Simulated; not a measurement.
**Run report: LiTiO₂, single-point calculation (part 2 of 2)**

LiTiO₂ (Fd-3m, 16 atoms in the cell); DFT PBE, scalar-relativistic, plane waves, PAW, spin-polarised; cutoff 420 eV, 4×4×4 k-mesh, Gaussian smearing of 0.1 eV, collinear spins. The structure derives from a Materials Project entry. It belongs to a series of runs on one base structure; here: structure listed in a database for this formula (Fd-3m, No. 227).

Geometry of the input (Å; fractional positions):
```
0.0000  4.1490  4.1490
4.1490  0.0000  4.1490
4.1490  4.1490  0.0000
Li 0.6250  0.1250  0.1250
Li 0.1250  0.1250  0.6250
Li 0.1250  0.6250  0.1250
Li 0.1250  0.1250  0.1250
Ti 0.6250  0.6250  0.1250
Ti 0.6250  0.1250  0.6250
Ti 0.1250  0.6250  0.6250
Ti 0.6250  0.6250  0.6250
O  0.8712  0.3864  0.8712
O  0.3788  0.3788  0.3788
O  0.8712  0.8712  0.3864
O  0.3864  0.8712  0.8712
O  0.8712  0.8712  0.8712
O  0.8636  0.3788  0.3788
O  0.3788  0.8636  0.3788
O  0.3788  0.3788  0.8636
```

```
SCF converged after 23 iterations
Magnetization: -0.0000 μB (54.0000 up, 54.0000 down)
Absolute magnetization: 0.0000 μB (∫|ρ↑−ρ↓|, with the PAW one-centre terms)
Spin contamination: 0.0000 ħ² per cell (⟨S²⟩ above its minimum at these occupations)
Per-site moments (μB) at R_I (Å): [(4.3812757316486054e-8, 0.8688956147269855), (4.381275740356121e-8, 0.8688956147269855), (4.381275733253776e-8, 0.8688956147269855), (4.3812757398862457e-8, 0.8688956147269855), (-7.257812385099191e-6, 0.8429676095494519), (-7.257812385169866e-6, 0.8429676095494519), (-7.257812385121007e-6, 0.8429676095494519), (-7.257812385118324e-6, 0.8429676095494519), (-6.587259187825758e-7, 0.8429676095494519), (-6.587259188254398e-7, 0.8429676095494519), (-6.587259188657372e-7, 0.8429676095494519), (-6.58725918793547e-7, 0.8429676095494519), (-6.587259188652953e-7, 0.8429676095494519), (-6.587259187525494e-7, 0.8429676095494519), (-6.587259187613954e-7, 0.8429676095494519), (-6.587259187918416e-7, 0.8429676095494519)]
Free energy (F): -15378.792872 eV
Harris-Foulkes:  -15378.792872 eV  (|F-HF|=1.93e-10)
Internal energy: -15378.756644 eV  (E = F + TS)
E sigma→0 (E₀):  -15378.774758 eV
Entropy (-TS):   -0.036228 eV (-2.264 meV/atom)
Fermi energy:    12.280000 eV
--- Per-component energies (eV) ---
  E_band       = -943.714134
  E_kinetic    = 2601.145227
  E_local      = -6649.275894  (includes V_loc(G=0)·N_el)
  E_nonlocal   = 276.749350
  E_hartree    = 2578.438908
  E_xc         = -1035.431447
  E_vxc        = -1313.198328  (∫ρ·V_xc dr)
  E_paw        = -5537.268655  (= ΣΔE_a)
  E_vpaw       = -1016.033103  (= ΣTr[D̂ρ^β])
  E_aug_tail   = 0.020229  (compensation charges beyond the density's cutoff)
  E_ewald      = -7613.134363
  E_smearing   = -0.036228  (= −TS)
  E_closure    = 0.000000  (closes the sum)
  Σ components = -15378.792872   (vs F -15378.792872, Δ=0.00e0)
--- Forces (eV/Å), atoms counted from 1 ---
  atom   1  Li     0.00000000    -0.00000000     0.00000000
  atom   2  Li     0.00000000    -0.00000000     0.00000000
  atom   3  Li     0.00000000    -0.00000000    -0.00000000
  atom   4  Li     0.00000000     0.00000000    -0.00000000
  atom   5  Ti     0.00000000    -0.00000000     0.00000000
  atom   6  Ti     0.00000000    -0.00000000    -0.00000000
  atom   7  Ti     0.00000000    -0.00000000     0.00000000
  atom   8  Ti     0.00000000    -0.00000000     0.00000000
  atom   9  O     -0.11173580     0.11173580    -0.11173580
  atom  10  O     -0.11173580    -0.11173580    -0.11173580
  atom  11  O     -0.11173580    -0.11173580     0.11173580
  atom  12  O      0.11173580    -0.11173580    -0.11173580
  atom  13  O      0.11173580     0.11173580     0.11173580
  atom  14  O     -0.11173580     0.11173580     0.11173580
  atom  15  O      0.11173580    -0.11173580     0.11173580
  atom  16  O      0.11173580     0.11173580    -0.11173580
  max |Σ_I F_I| component: 6.94e-17 eV/Å
--- Stress (GPa, compression-positive) ---
        4.222484      -0.000000      -0.000000
       -0.000000       4.222484      -0.000000
        0.000000       0.000000       4.222484
  P = ⅓ Tr σ = 4.2225 GPa (42.225 kbar)
--- Band table (eV; the first three rows and the last of 16) ---
  k-point 0 ↑: bands = ["-46.0121", "-45.9247", "-45.9247", "-45.9247", "-33.9950", "-33.9705", "-33.9705", "-33.9705", "-22.9328", "-22.5180", "-22.5180", "-22.5180", "-22.2673", "-22.2673", "-22.1332", "-22.1332", "-22.1332", "-22.0632", "-22.0632", "-22.0632", "-8.6251", "-7.6971", "-7.6971", "-7.6971", "-7.2337", "-7.2337", "-7.2337", "-7.2200", "3.8865", "4.2536", "4.2536", "4.2536", "5.1798", "5.1798", "5.1947", "6.1702", "6.1702", "6.5020", "6.5020", "6.5020", "6.8427", "6.8427", "6.8427", "7.3718", "7.3718", "7.3718", "7.3865", "7.3865", "7.3865", "8.3944", "8.3944", "8.3944", "11.1060", "11.1060", "11.6500", "12.7078", "12.7078", "12.7078", "14.0013", "14.0013", "14.0013", "14.0090", "14.0090", "14.0090", "15.3777", "15.3777", "15.8743", "15.8743", "15.8743", "15.9713", "16.0268", "16.0268"]
  k-point 1 ↑: bands = ["-46.0030", "-45.9339", "-45.9247", "-45.9247", "-33.9925", "-33.9731", "-33.9706", "-33.9706", "-22.8726", "-22.5062", "-22.4860", "-22.4860", "-22.2590", "-22.2590", "-22.2135", "-22.1480", "-22.1480", "-22.0910", "-22.0910", "-22.0632", "-8.4651", "-7.7477", "-7.6526", "-7.6526", "-7.4175", "-7.2764", "-7.2764", "-7.1699", "4.1950", "4.4466", "4.4466", "4.6873", "5.1858", "5.1858", "5.2498", "6.0068", "6.0068", "6.2820", "6.3558", "6.3558", "6.4378", "6.7430", "6.7430", "7.1785", "7.3123", "7.3123", "7.5479", "7.5479", "7.6665", "7.6741", "8.3327", "8.3327", "11.5267", "11.5267", "11.9369", "12.7367", "12.7953", "12.7953", "13.6647", "13.6647", "13.6676", "13.9943", "13.9943", "14.0077", "15.2319", "15.2319", "15.6701", "15.6701", "15.7267", "15.7465", "15.7756", "15.7756"]
  k-point 2 ↑: bands = ["-45.9904", "-45.9467", "-45.9247", "-45.9247", "-33.9891", "-33.9766", "-33.9706", "-33.9706", "-22.8002", "-22.4707", "-22.4483", "-22.4483", "-22.3295", "-22.2229", "-22.2229", "-22.2080", "-22.2080", "-22.1070", "-22.1070", "-22.0631", "-8.2122", "-7.7593", "-7.7297", "-7.5943", "-7.5943", "-7.3327", "-7.3327", "-7.1222", "4.6479", "4.6560", "4.6560", "5.3104", "5.3601", "5.3601", "5.4495", "5.7042", "5.7042", "6.1287", "6.1292", "6.2407", "6.2407", "6.2663", "6.4259", "6.4259", "7.1489", "7.4855", "7.4855", "7.7153", "7.7153", "7.8979", "8.2047", "8.2047", "11.9792", "11.9792", "12.2384", "12.8004", "13.0589", "13.0589", "13.1149", "13.1149", "13.2819", "13.9863", "13.9863", "14.0062", "15.2857", "15.2857", "15.3170", "15.3170", "15.5619", "15.5800", "15.5910", "15.5910"]
  k-point 7 ↓: bands = ["-45.9686", "-45.9686", "-45.9248", "-45.9248", "-33.9830", "-33.9830", "-33.9706", "-33.9706", "-22.6489", "-22.6489", "-22.3756", "-22.3756", "-22.3046", "-22.3046", "-22.2312", "-22.2312", "-22.1425", "-22.1425", "-22.1194", "-22.1194", "-7.8971", "-7.8971", "-7.6749", "-7.6749", "-7.4696", "-7.4696", "-7.3118", "-7.3118", "5.0805", "5.0805", "5.1273", "5.1273", "5.2480", "5.2480", "5.6497", "5.6497", "5.7487", "5.7487", "6.2488", "6.2488", "6.3723", "6.3723", "6.6632", "6.6632", "7.0962", "7.0962", "7.2819", "7.2819", "7.5219", "7.5219", "7.7697", "7.7697", "12.4159", "12.4159", "12.4370", "12.4370", "12.9494", "12.9494", "13.3679", "13.3679", "13.6935", "13.6935", "13.8181", "13.8181", "15.0200", "15.0200", "15.3662", "15.3662", "15.5178", "15.5178", "15.6840", "15.6840"]
--- Löwdin populations: 16 sites ---
  site symbol       q [e]    m [muB]
     0     Li      2.2783     0.0000
     1     Li      2.2783     0.0000
     2     Li      2.2783     0.0000
     3     Li      2.2783     0.0000
     4     Ti     10.9537    -0.0000
     5     Ti     10.9537    -0.0000
     6     Ti     10.9537    -0.0000
     7     Ti     10.9537    -0.0000
     8      O      6.8165    -0.0000
     9      O      6.8165    -0.0000
    10      O      6.8165    -0.0000
    11      O      6.8165    -0.0000
    12      O      6.8165    -0.0000
    13      O      6.8165    -0.0000
    14      O      6.8165    -0.0000
    15      O      6.8165    -0.0000
  spilling = 0.005000 (of n_electrons = 108.000000)
```

File populations.tsv
```
# site	symbol	l	j	q_up	q_dn
# orbitals = lowdin
# n_electrons = 108.000000
# spilling = 0.005000
0	Li	0_1S	-	0.975619	0.975619
0	Li	0_2S	-	0.163535	0.163535
1	Li	0_1S	-	0.975619	0.975619
1	Li	0_2S	-	0.163535	0.163535
2	Li	0_1S	-	0.975619	0.975619
2	Li	0_2S	-	0.163535	0.163535
3	Li	0_1S	-	0.975619	0.975619
3	Li	0_2S	-	0.163535	0.163535
4	Ti	0_3S	-	0.945345	0.945345
4	Ti	0_4S	-	0.226669	0.226669
4	Ti	1_3P	-	2.994691	2.994691
4	Ti	2_3D	-	1.310162	1.310172
5	Ti	0_3S	-	0.945345	0.945345
5	Ti	0_4S	-	0.226669	0.226669
5	Ti	1_3P	-	2.994691	2.994691
5	Ti	2_3D	-	1.310162	1.310172
6	Ti	0_3S	-	0.945345	0.945345
6	Ti	0_4S	-	0.226669	0.226669
6	Ti	1_3P	-	2.994691	2.994691
6	Ti	2_3D	-	1.310162	1.310172
7	Ti	0_3S	-	0.945345	0.945345
7	Ti	0_4S	-	0.226669	0.226669
7	Ti	1_3P	-	2.994691	2.994691
7	Ti	2_3D	-	1.310162	1.310172
8	O	0_2S	-	0.878387	0.878387
8	O	1_2P	-	2.529847	2.529848
9	O	0_2S	-	0.878387	0.878387
9	O	1_2P	-	2.529847	2.529848
10	O	0_2S	-	0.878387	0.878387
10	O	1_2P	-	2.529847	2.529848
11	O	0_2S	-	0.878387	0.878387
11	O	1_2P	-	2.529847	2.529848
12	O	0_2S	-	0.878387	0.878387
12	O	1_2P	-	2.529847	2.529848
13	O	0_2S	-	0.878387	0.878387
13	O	1_2P	-	2.529847	2.529848
14	O	0_2S	-	0.878387	0.878387
14	O	1_2P	-	2.529847	2.529848
15	O	0_2S	-	0.878387	0.878387
15	O	1_2P	-	2.529847	2.529848
```

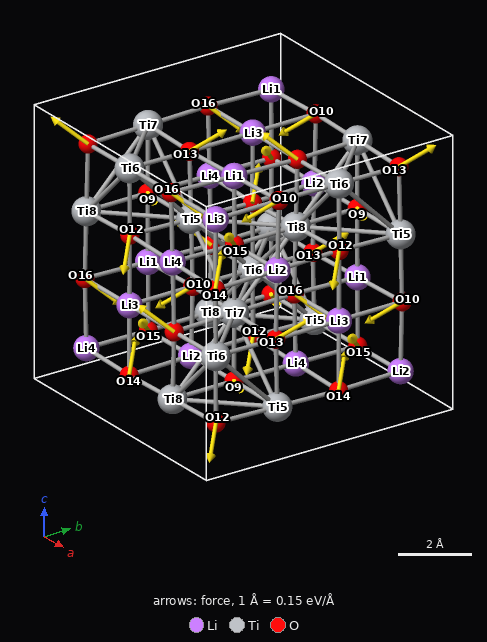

*Forces on the atoms as yellow arrows (ball-and-stick view of the cell 4 times as large as that of the calculation, set on its symmetry axes, seen at an oblique angle; atoms are numbered from 1 in the order of the input).*

The largest act on all 8 O atoms (0.19 eV/Å). The geometry is not a stationary point of this energy.

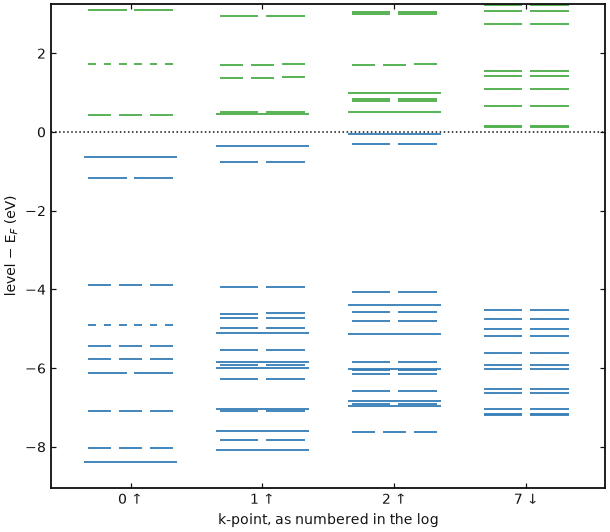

*Kohn–Sham levels near the Fermi level (dotted) at the few k-points that the log prints; levels within 0.02 eV of each other stand side by side.*

The system is metallic on the full mesh.

Time and hardware: the PBE single point behind this (16 atoms in its input) took 21 s on one thread of virtual AMD Turin (Zen 5), with a peak memory of 0.55 GiB. Command: `dft run input.yaml --threads 1 --pin off --max-ram 2560MiB --backend cpu --events-out ev --progress --plain --runs-dir out`. The host was shared with other jobs. The program was a development build.
